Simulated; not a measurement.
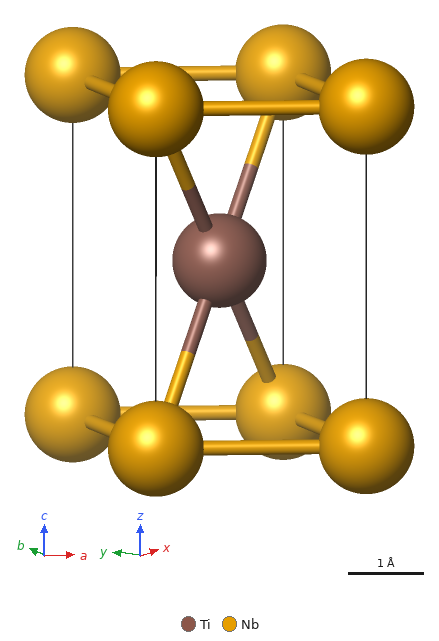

A scan of a crystal of TiNb (Cmmm): the cell is strained in shear in the yz plane, with the atoms kept at their fractional coordinates. x, y and z are the Cartesian axes of the input. The picture shows the reference cell. Style: ball-and-stick. Shown: the cell of the calculation, slightly off an axis.

Theory: DFT LDA, scalar-relativistic, plane waves, PAW. Set-up: plane-wave cutoff 420 eV; k-point mesh 18 × 18 × 10; occupations gaussian; smearing width 0.15 eV; no spin polarisation. Energies (free energies at the smearing named) are counted from the cell as listed in its source, which wasn't relaxed.

The input:
```yaml
crystal:
  lattice:
    - [1.64100443, -2.31804545, 0.0]
    - [1.64100443, 2.31804545, 0.0]
    - [0.0, 0.0, 4.64594597]
  atoms:
    - { symbol: Ti, position: [0.5, 0.5, 0.5] }
    - { symbol: Nb, position: [0.0, 0.0, 0.0] }
basis:
  ecutwfc: 420
kpoints:
  mp_grid: { grid: [18, 18, 10] }
hamiltonian:
  xc: lda
scf:
  occupations: { method: gaussian, width: 0.15 }
output:
  forces: true
  stress: true
  eigenvalues: true
```

Command:
```bash
dft run input.yaml --threads 1 --pin off --max-ram 1228MiB --backend cpu --events-out ev --progress --plain --runs-dir out
```

Question: Predict the energy profile (the strain: −0.1500, −0.0750, 0.0000, 0.0375, 0.1125).

Answer:
| engineering shear strain | ΔE (meV/atom) |
| --- | --- |
| −0.1500 | 27.4 |
| −0.0750 | 8.8 |
| 0.0000 | 0.0 |
| 0.0375 | 2.3 |
| 0.1125 | 17.9 |

Of the computed points the lowest is at the strain 0.00, 0.0 meV/atom. The unrelaxed reference is under a pressure of −9.9 GPa. The distortion takes the space group from Cmmm to C2/m. At the strain −0.15 the cell of the drawing goes a 2.840 → 2.845 Å, b 2.840 → 2.845 Å, c 4.646 → 4.659 Å, α 90.0° → 97.0°, β 90.0° → 83.0°, γ 109.4° → 109.6°.

The computed profile:

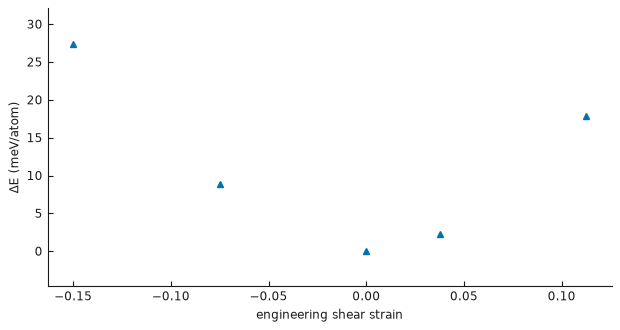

Timing: 5 of the runs behind this (LDA single point; inputs of 2 atoms) took 20 to 40 s of wall time each (median 32 s), on one thread (processor not recorded). The program was a development build.
